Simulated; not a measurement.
Structure data:

```xyz
4
Lattice="4.5104 0.0000 0.0000 0.0000 4.5104 0.0000 0.0000 0.0000 6.6205" Properties=species:S:1:pos:R:3 pbc="T T T"
Sn    0.0000    0.0000    0.0000
Te    2.2552    2.2552    0.0000
Sn    2.2552    2.2552    3.3102
Te    0.0000    0.0000    3.3102
```

Describe what this structure looks like.

Chemical formula SnTe. The lattice is body-centred tetragonal and the space group I4/mmm (No. 139). In the cell are 2 Sn, 2 Te, which makes 2 formula units. Each Sn atom is coordinated by six Te in an octahedral arrangement at 3.19 to 3.31 Å. The neighbours of Te are six Sn in an octahedral arrangement at 3.19 to 3.31 Å. The bonds build a three-dimensional framework.

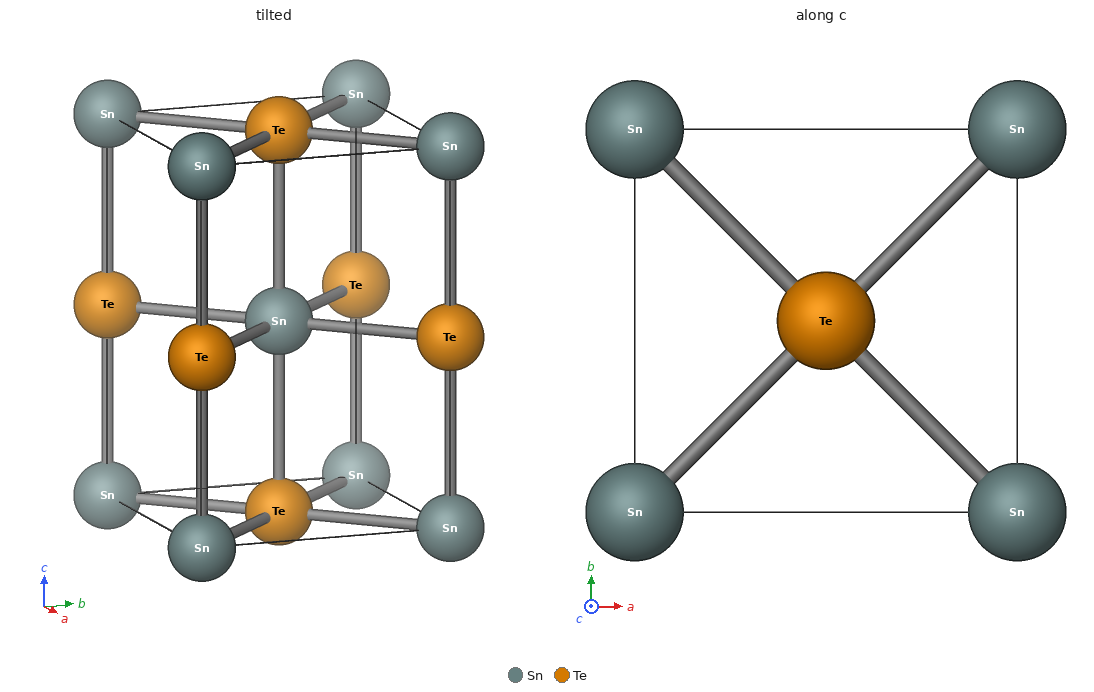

We look at a ball-and-stick model of the crystal slightly off an axis and along the c axis. The outline marks the conventional unit cell. Colours: tin teal, tellurium orange.

The structure comes from a structure based on an entry of the Crystallography Open Database. The cell was then strained or its atoms displaced on purpose. The program was used for an electronic-structure calculation on it.

Cost: the PBE single point behind this (2 atoms in its input) needed 1.6 s of wall time on 4 threads of Arm Neoverse V1, with a peak memory of 0.4 GiB. Command: `dft run input.yaml --threads 4 --pin off --max-ram 5529MiB --backend cpu --events-out ev --progress --plain --runs-dir out`. The host was shared, so the time is rough. The program was a development build.
